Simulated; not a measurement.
System: C, space group R-3m (No. 166).

Structure:
```xyz
10
Lattice="1.2611 0.7281 10.2964 -1.2611 0.7281 10.2964 0.0000 -1.4561 10.2964" Properties=species:S:1:pos:R:3 pbc="T T T"
C     0.0000    0.0000    0.7722
C     0.0000    0.0000   30.1171
C     0.0000    0.0000    3.3453
C     0.0000    0.0000   27.5440
C     0.0000    0.0000    4.8898
C     0.0000    0.0000   25.9995
C     0.0000    0.0000   11.5835
C     0.0000    0.0000   19.3058
C     0.0000    0.0000   13.1280
C     0.0000    0.0000   17.7613
```

Computed with an electronic-structure code: volume and cell lengths of one structure relaxed by several density functionals; plane waves with PAW datasets, Γ-centred k mesh. All runs: no spin polarisation.

- occupations: Gaussian
- smearing width: 0.02 eV

The space group named is that of the starting cell.

Predict the volume by functional. The cases: PBE; PBE+D3(BJ); PBEsol.

PBEsol gives 5.61467 Å³/atom, PBE+D3(BJ) 5.62904 Å³/atom and PBE 5.69905 Å³/atom.

| functional | volume (Å³/atom) | gap on the k mesh (eV) |
| --- | --- | --- |
| PBE | 5.69905 | 4.486 |
| PBE+D3(BJ) | 5.62904 | 4.515 |
| PBEsol | 5.61467 | 4.384 |

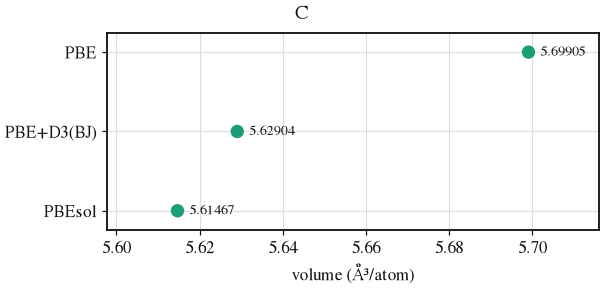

Wall times with 10 atoms in the input, where recorded: PBE cell relaxation, 93 s on 2 threads of Arm Neoverse V1; PBE+D3(BJ) cell relaxation, 1.9 min on 2 threads of AMD EPYC 7R43 (Zen 3); PBEsol cell relaxation, 2.4 min on 2 threads of AMD EPYC 7R43 (Zen 3). Each time covers all that its run computed. The hosts were shared, and the program was a development build.
